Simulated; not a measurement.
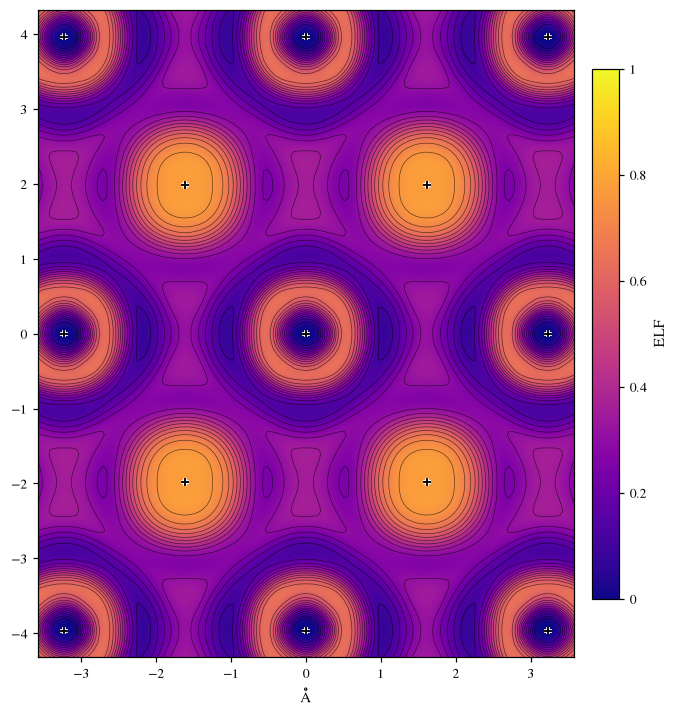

The electron localisation function on a plane through atoms (crosses mark nuclei in the plane).

Computed with DFT PBEsol, scalar-relativistic, plane waves, PAW.

Candidates:
A. KMgF₃, a = 4.03 Å, b = 4.03 Å, c = 4.03 Å, α = 90.00°, β = 90.00°, γ = 90.00°. Space group Pm-3m; changed on purpose from its base cell (volume × 1.03).
B. TiRh, a = 2.80 Å, b = 2.80 Å, c = 3.23 Å, α = 90.00°, β = 90.00°, γ = 90.00°. Space group P4/mmm; changed on purpose from its base cell (volume × 0.88, shape and atoms relaxed); computed pressure about 35 GPa in this cell; computed without spin polarisation.

**Which system is this?**

Candidate B: TiRh on the (110) plane of the conventional cell, which holds Ti and Rh. Ti–Rh (2.56 Å): the ELF is about 0.25 at the midpoint (no shared electron pair shows on this line).

Timing: of two timed runs behind this (inputs of 2 to 5 atoms), the shorter needed 2.2 s of wall time and the longer 15 s, on 1 to 2 threads of Arm Neoverse V2 or Intel Xeon Platinum 8375C (Ice Lake). The hosts were shared with other jobs. The program was a development build.
